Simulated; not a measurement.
# MgZn12In7O24: single-point calculation (part 3 of 3)

Continued. System: MgZn12In7O24 (defect cell, 44 atoms in the cell). Method: DFT PBE, scalar-relativistic, plane waves, PAW, spin-polarised; cutoff 420 eV, 2×2×1 k-mesh, Gaussian smearing of 0.05 eV, collinear spins. The structure derives from a Materials Project entry.

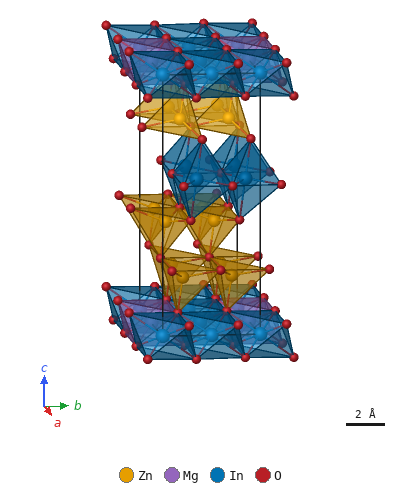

Figure 1. The structure (polyhedral view of the cell of the calculation, seen slightly off an axis; polyhedra are completed across the faces of the cell). An atom can appear more than once, as a periodic image.

**The program's output, continued**
```
  k-point 0 ↑: bands = ["-66.1947", "-32.9904", "-32.9299", "-32.9295", "-12.3018", "-11.9801", "-11.9768", "-11.9708", "-10.4251", "-10.2268", "-10.2115", "-10.0406", "-10.0361", "-10.0272", "-9.9165", "-9.8623", "-9.8282", "-9.8269", "-9.8025", "-9.7329", "-9.7284", "-9.7060", "-9.6791", "-9.6473", "-9.6461", "-9.4949", "-9.4936", "-9.2571", "-6.9653", "-6.9653", "-6.4462", "-6.4457", "-6.4428", "-6.3888", "-6.3867", "-6.3836", "-6.1791", "-6.1787", "-6.1756", "-6.1467",
      "-6.1463", "-6.1248", "-6.1183", "-6.1128", "-5.6551", "-5.6546", "-5.6447", "-5.6187", "-5.6138", "-5.6103", "-5.6006", "-5.5558", "-5.5556", "-5.5385", "-5.4956", "-5.4446", "-5.4439", "-5.4160", "-5.4147", "-5.2924", "-5.0079", "-5.0053", "-4.7840", "0.1450", "0.1498", "0.1508", "1.3969", "1.4409", "1.4591", "1.5399", "1.5741", "1.5867", "1.6339", "1.6347", "1.6444", "1.6944", "1.6946", "1.7176", "1.7179", "1.7435",
      "1.7910", "1.8374", "1.8756", "1.9039", "1.9048", "1.9108", "1.9226", "1.9573", "1.9841", "1.9885", "1.9902", "1.9904", "1.9981", "2.0263", "2.0497", "2.0792", "2.0918", "2.1104", "2.1226", "2.1239", "2.1267", "2.1802", "2.2747", "2.2934", "2.3021", "2.3981", "2.3982", "2.4358", "2.4478", "2.4486", "2.4655", "2.4658", "2.4722", "2.4727", "2.4777", "2.4828", "2.5376", "2.5381", "2.5490", "2.5677",
      "2.5692", "2.5764", "2.5821", "2.5840", "2.6068", "2.6176", "2.6239", "2.6569", "2.6596", "2.6618", "2.8323", "2.8763", "2.9287", "2.9629", "2.9654", "2.9660", "3.0656", "3.1194", "3.2092", "3.2237", "3.5302", "3.5695", "3.7293", "3.7688", "3.8170", "3.8653", "4.0930", "4.2511", "4.2816", "4.4717", "4.4949", "4.4991", "4.5103", "4.6558", "4.6626", "4.7196", "4.8926", "4.9530", "4.9538", "5.0534",
      "5.0820", "5.0826", "5.1462", "5.2181", "5.2874", "5.3238", "5.3814", "5.3925", "5.4131", "5.6709", "5.7380", "5.7620", "5.7739", "5.7770", "5.7818", "5.8322", "5.8775", "5.9120", "5.9170", "5.9415", "5.9542", "6.0386", "6.2496", "6.2684", "6.2692", "6.2960", "6.3001", "6.3842", "6.3853", "6.4873", "6.4878", "6.5212", "6.5950", "6.6296", "6.6297", "7.4795", "9.3569", "9.6075", "10.9668", "11.3598",
      "11.7377", "11.7508", "11.7679", "11.9723", "11.9843", "12.2251", "12.2364", "12.2432", "12.4601", "12.4712", "12.5208", "12.7144", "13.1166", "13.1916", "13.1933", "13.5778", "13.6395", "13.6689", "13.9697", "14.0846", "14.1170", "14.1364", "14.4284", "14.4594", "14.6907", "14.7710", "14.8055", "15.0984", "15.1324", "15.2801", "15.5246", "15.9627", "15.9947", "16.0271", "16.2415", "16.4109", "17.2508", "17.2511", "17.2622"]
  k-point 1 ↑: bands = ["-66.1947", "-32.9904", "-32.9299", "-32.9295", "-12.1301", "-12.1277", "-11.9742", "-11.9719", "-10.2318", "-10.1977", "-10.1095", "-10.0541", "-10.0426", "-10.0304", "-9.9894", "-9.9438", "-9.8329", "-9.8325", "-9.8046", "-9.7664", "-9.7423", "-9.7357", "-9.7208", "-9.6807", "-9.6551", "-9.4885", "-9.4737", "-9.3413", "-6.7173", "-6.7163", "-6.7155", "-6.7134", "-6.5449", "-6.5422", "-6.3397", "-6.3382", "-6.2645", "-6.2610", "-6.2436", "-6.2390",
      "-6.1822", "-6.1781", "-6.1638", "-6.1624", "-5.6118", "-5.5993", "-5.5325", "-5.5295", "-5.5268", "-5.4993", "-5.4794", "-5.4716", "-5.4691", "-5.4664", "-5.4650", "-5.4127", "-5.4114", "-5.4064", "-5.2842", "-5.2591", "-5.2304", "-5.1887", "-4.9356", "0.5669", "0.5719", "1.3580", "1.3669", "1.4800", "1.4846", "1.5499", "1.6114", "1.6236", "1.6298", "1.6316", "1.6358", "1.6604", "1.7462", "1.7702", "1.7910", "1.7947",
      "1.7958", "1.8043", "1.8108", "1.8264", "1.8449", "1.8487", "1.8635", "1.8712", "1.8861", "1.8978", "1.9022", "1.9405", "1.9416", "1.9694", "1.9749", "2.0583", "2.0679", "2.0795", "2.0800", "2.1572", "2.1656", "2.1856", "2.1975", "2.2247", "2.2337", "2.2966", "2.3194", "2.3625", "2.3627", "2.3883", "2.3888", "2.3948", "2.3997", "2.4162", "2.4181", "2.4413", "2.4598", "2.4704", "2.4777", "2.5145",
      "2.5224", "2.5560", "2.5586", "2.5680", "2.5740", "2.6068", "2.6089", "2.6964", "2.7018", "2.8137", "2.8774", "2.9798", "3.0965", "3.1971", "3.2728", "3.2824", "3.3076", "3.4441", "3.5393", "3.6464", "3.6870", "3.6878", "3.7475", "3.8102", "3.8461", "3.8942", "3.9069", "4.1119", "4.1444", "4.2033", "4.2651", "4.2917", "4.3893", "4.4894", "4.6009", "4.6247", "4.6501", "4.7013", "4.7906", "4.9565",
      "4.9718", "4.9799", "5.0303", "5.0609", "5.0772", "5.1345", "5.2692", "5.3446", "5.4112", "5.4705", "5.5257", "5.5533", "5.5927", "5.5963", "5.6182", "5.6453", "5.7625", "5.8139", "5.8511", "5.8720", "5.9320", "6.0323", "6.0655", "6.1613", "6.1629", "6.1857", "6.2018", "6.2266", "6.2712", "6.3804", "6.4002", "6.4673", "6.5100", "6.5276", "6.5349", "9.6054", "9.6101", "10.5638", "10.7230", "10.9932",
      "11.1046", "11.9516", "11.9588", "11.9736", "12.0131", "12.3149", "12.6096", "12.6378", "12.7579", "12.7647", "13.1193", "13.2623", "13.7659", "13.8907", "13.9395", "14.1013", "14.1072", "14.1917", "14.5902", "14.6746", "14.7142", "14.8269", "14.8402", "14.9150", "14.9368", "15.0221", "15.0303", "15.2926", "15.3820", "15.5298", "15.5923", "15.6094", "15.6753", "15.8776", "15.9340", "16.0193", "16.2938", "16.4734", "16.5184"]
  k-point 2 ↑: bands = ["-66.1947", "-32.9904", "-32.9299", "-32.9295", "-12.1325", "-12.1252", "-11.9769", "-11.9693", "-10.2368", "-10.1991", "-10.0788", "-10.0500", "-10.0404", "-10.0373", "-10.0252", "-9.9348", "-9.8343", "-9.8276", "-9.8083", "-9.7764", "-9.7414", "-9.7323", "-9.7063", "-9.6835", "-9.6569", "-9.4869", "-9.4745", "-9.3430", "-6.7201", "-6.7159", "-6.7138", "-6.7125", "-6.5437", "-6.5435", "-6.3420", "-6.3358", "-6.2656", "-6.2589", "-6.2431", "-6.2408",
      "-6.1854", "-6.1745", "-6.1668", "-6.1594", "-5.6110", "-5.5983", "-5.5318", "-5.5311", "-5.5256", "-5.4984", "-5.4815", "-5.4729", "-5.4691", "-5.4661", "-5.4651", "-5.4136", "-5.4106", "-5.4050", "-5.2862", "-5.2580", "-5.2330", "-5.1871", "-4.9346", "0.5621", "0.5749", "1.3698", "1.3794", "1.4800", "1.4915", "1.5475", "1.5845", "1.5895", "1.6306", "1.6379", "1.6451", "1.6629", "1.7409", "1.7616", "1.7796", "1.7846",
      "1.7898", "1.7994", "1.8008", "1.8480", "1.8520", "1.8704", "1.8751", "1.8761", "1.8886", "1.8926", "1.9060", "1.9394", "1.9444", "1.9752", "1.9832", "2.0668", "2.0706", "2.0767", "2.0856", "2.1327", "2.1492", "2.1754", "2.1848", "2.1974", "2.2300", "2.3407", "2.3549", "2.3626", "2.3718", "2.3773", "2.3830", "2.3922", "2.4152", "2.4485", "2.4505", "2.4595", "2.4745", "2.4778", "2.4793", "2.5110",
      "2.5157", "2.5315", "2.5432", "2.5649", "2.5759", "2.5978", "2.6065", "2.7036", "2.7057", "2.8291", "2.8324", "2.8601", "3.0938", "3.1505", "3.2185", "3.3634", "3.3904", "3.5391", "3.5445", "3.6037", "3.6827", "3.6926", "3.7562", "3.7909", "3.8464", "3.8700", "3.9223", "4.0503", "4.1056", "4.2210", "4.2674", "4.3376", "4.3513", "4.5111", "4.5718", "4.6467", "4.6554", "4.7164", "4.7975", "4.9559",
      "4.9575", "4.9771", "5.0670", "5.0857", "5.2208", "5.2348", "5.2469", "5.2750", "5.3271", "5.4480", "5.4689", "5.5126", "5.5988", "5.6044", "5.6376", "5.6746", "5.7222", "5.8025", "5.8142", "5.8473", "5.8745", "6.0530", "6.0852", "6.1577", "6.1677", "6.1854", "6.2172", "6.2716", "6.2922", "6.3635", "6.3845", "6.4958", "6.5089", "6.5347", "6.5355", "9.6152", "9.6290", "10.5636", "10.6810", "10.9534",
      "11.0885", "11.9653", "11.9695", "12.0397", "12.0859", "12.3098", "12.5680", "12.5891", "12.7527", "12.8049", "13.1390", "13.2320", "13.7315", "13.8563", "13.9391", "14.0933", "14.1018", "14.1597", "14.6100", "14.6843", "14.6962", "14.8268", "14.8518", "14.9273", "14.9539", "15.0395", "15.0515", "15.3394", "15.4500", "15.5669", "15.5990", "15.6152", "15.6692", "15.8397", "15.9382", "16.0515", "16.2355", "16.3719", "16.4260"]
  k-point 3 ↓: bands = ["-66.1954", "-32.9912", "-32.9307", "-32.9302", "-12.1315", "-12.1268", "-11.9761", "-11.9708", "-10.2100", "-10.1799", "-10.0326", "-10.0237", "-10.0224", "-9.9945", "-9.9858", "-9.8776", "-9.7721", "-9.7699", "-9.7569", "-9.7173", "-9.6745", "-9.6676", "-9.6409", "-9.6123", "-9.5658", "-9.3900", "-9.3794", "-9.2457", "-6.7199", "-6.7160", "-6.7136", "-6.7129", "-6.5438", "-6.5433", "-6.3421", "-6.3358", "-6.2656", "-6.2589", "-6.2431", "-6.2405",
      "-6.1845", "-6.1747", "-6.1668", "-6.1594", "-5.6052", "-5.5974", "-5.5311", "-5.5309", "-5.5242", "-5.4987", "-5.4797", "-5.4727", "-5.4686", "-5.4645", "-5.4617", "-5.4138", "-5.4101", "-5.4053", "-5.2772", "-5.2512", "-5.2178", "-5.1738", "-4.9198", "0.5646", "0.5755", "1.3786", "1.3880", "1.4969", "1.5069", "1.5737", "1.6070", "1.6089", "1.6379", "1.6456", "1.6575", "1.6744", "1.7630", "1.7856", "1.7933", "1.8006",
      "1.8104", "1.8144", "1.8243", "1.8575", "1.8685", "1.8834", "1.8847", "1.8902", "1.9048", "1.9137", "1.9278", "1.9543", "1.9591", "1.9947", "2.0033", "2.0770", "2.0817", "2.0898", "2.0984", "2.1475", "2.1662", "2.1897", "2.1985", "2.2089", "2.2383", "2.3581", "2.3675", "2.3786", "2.3832", "2.3867", "2.3935", "2.3983", "2.4198", "2.4575", "2.4601", "2.4709", "2.4849", "2.4876", "2.4893", "2.5191",
      "2.5246", "2.5417", "2.5541", "2.5746", "2.5848", "2.6099", "2.6166", "2.7198", "2.7219", "2.8509", "2.8603", "2.8769", "3.1067", "3.1672", "3.2388", "3.3837", "3.4171", "3.5562", "3.5728", "3.6372", "3.6841", "3.6921", "3.7756", "3.8122", "3.8784", "3.8910", "3.9429", "4.0724", "4.1409", "4.2741", "4.3046", "4.3743", "4.3872", "4.5505", "4.6055", "4.6886", "4.6895", "4.7512", "4.8501", "4.9798",
      "5.0225", "5.0477", "5.0953", "5.1079", "5.2587", "5.2766", "5.2902", "5.3133", "5.3813", "5.4806", "5.5424", "5.5535", "5.6513", "5.6541", "5.6754", "5.7111", "5.7575", "5.8382", "5.8445", "5.8746", "5.9176", "6.0893", "6.1218", "6.1965", "6.2199", "6.2401", "6.2634", "6.3322", "6.3480", "6.4170", "6.4299", "6.5362", "6.5753", "6.6058", "6.6512", "9.6265", "9.6387", "10.5967", "10.7080", "10.9803",
      "11.1126", "11.9708", "11.9740", "12.0485", "12.1076", "12.3721", "12.5815", "12.6031", "12.7791", "12.8303", "13.1461", "13.2448", "13.7379", "13.8696", "13.9565", "14.0992", "14.1061", "14.1705", "14.6262", "14.6911", "14.7091", "14.8433", "14.8703", "14.9331", "14.9543", "15.0599", "15.0700", "15.3463", "15.4586", "15.5752", "15.6062", "15.6220", "15.6861", "15.8453", "15.9428", "16.0581", "16.2407", "16.3772", "16.4373"]
--- Löwdin populations: 44 sites ---
  site symbol       q [e]    m [muB]
     0     Zn     10.5586     0.0020
     1     Zn     10.5583     0.0020
     2     Zn     10.5584     0.0020
     3     Zn     10.5517     0.0011
     4     Zn     10.5610     0.0085
     5     Zn     10.5642     0.0089
     6     Zn     10.5641     0.0090
     7     Zn     10.5640     0.0090
     8     Zn     10.5613     0.0052
     9     Zn     10.5611     0.0053
    10     Zn     10.5611     0.0053
    11     Zn     10.5613     0.0053
    12     Mg      8.3903    -0.0021
    13     In     11.9532    -0.0107
    14     In     11.9534    -0.0107
    15     In     11.9530    -0.0107
    16     In     11.9063    -0.0010
    17     In     11.9061    -0.0010
    18     In     11.9061    -0.0010
    19     In     11.9048    -0.0008
    20      O      7.0533     0.0072
    21      O      7.0533     0.0069
    22      O      7.0534     0.0069
    23      O      7.0579     0.0003
    24      O      7.1897     0.0493
    25      O      7.1815     0.0586
    26      O      7.1816     0.0583
    27      O      7.1817     0.0591
    28      O      6.7876    -0.0002
    29      O      6.7877    -0.0002
    30      O      6.7877    -0.0002
    31      O      6.7888    -0.0004
    32      O      7.0783     0.0282
    33      O      7.0784     0.0260
    34      O      7.0784     0.0260
    35      O      7.0800     0.0269
    36      O      6.9501     0.0666
    37      O      6.9500     0.0658
    38      O      6.9497     0.0659
    39      O      6.8601     0.0250
    40      O      6.8526     0.0402
    41      O      6.9481     0.0768
    42      O      6.9483     0.0783
    43      O      6.9486     0.0761
  spilling = 0.006619 (of n_electrons = 389.000000)
--- Bader charges: 44 sites ---
  site symbol  charge [e]  shift [e]    m [muB]
     0     Zn      1.2127     0.0081     0.0024
     1     Zn      1.2127     0.0081     0.0024
     2     Zn      1.2126     0.0081     0.0024
     3     Zn      1.2157     0.0082     0.0011
     4     Zn      1.2341     0.0084     0.0107
     5     Zn      1.2318     0.0083     0.0113
     6     Zn      1.2317     0.0083     0.0114
     7     Zn      1.2319     0.0083     0.0114
     8     Zn      1.2288     0.0081     0.0062
     9     Zn      1.2285     0.0080     0.0064
    10     Zn      1.2287     0.0080     0.0064
    11     Zn      1.2268     0.0081     0.0063
    12     Mg      1.7405     0.0020    -0.0012
    13     In      1.8243     0.0008    -0.0014
    14     In      1.8242     0.0008    -0.0014
    15     In      1.8246     0.0008    -0.0014
    16     In      1.8269     0.0051    -0.0004
    17     In      1.8276     0.0051    -0.0004
    18     In      1.8276     0.0051    -0.0004
    19     In      1.8273     0.0051    -0.0004
    20      O     -1.2159     0.0045     0.0066
    21      O     -1.2160     0.0045     0.0063
    22      O     -1.2159     0.0046     0.0063
    23      O     -1.2169     0.0045     0.0000
    24      O     -1.1820     0.0077     0.0455
    25      O     -1.1803     0.0075     0.0543
    26      O     -1.1804     0.0075     0.0541
    27      O     -1.1803     0.0075     0.0548
    28      O     -1.2410     0.0051    -0.0004
    29      O     -1.2410     0.0050    -0.0004
    30      O     -1.2409     0.0050    -0.0004
    31      O     -1.2434     0.0050    -0.0006
    32      O     -1.2061     0.0053     0.0259
    33      O     -1.2058     0.0054     0.0239
    34      O     -1.2058     0.0054     0.0239
    35      O     -1.2051     0.0054     0.0247
    36      O     -1.2416     0.0038     0.0623
    37      O     -1.2417     0.0039     0.0616
    38      O     -1.2414     0.0039     0.0617
    39      O     -1.2035     0.0031     0.0227
    40      O     -1.1957     0.0026     0.0372
    41      O     -1.2395     0.0036     0.0721
    42      O     -1.2392     0.0036     0.0736
    43      O     -1.2399     0.0036     0.0714
  estimated error of the sums over rays = 4.6e-4 e
```

**Key numbers**

- outcome: converged
- electrons treated: 389
- free energy: −94558.3964 eV
- Fermi energy: 6.669 eV
- gap on the k-point mesh: none (metallic)
- net moment of the cell: 0.86 μB
- integrated absolute moment: 1.01 μB
- largest force (length of the vector): 0.044 eV/Å
- hardware: 4 threads of Intel Xeon @ 2.50GHz (Skylake/Cascade Lake), 96 GiB of memory available, shared host
- wall time: 4 min (CPU time 16 min)
- peak memory: 3 GiB

**Notes**

The k-point mesh may be coarse for a cell of this size, so the results may not be converged.
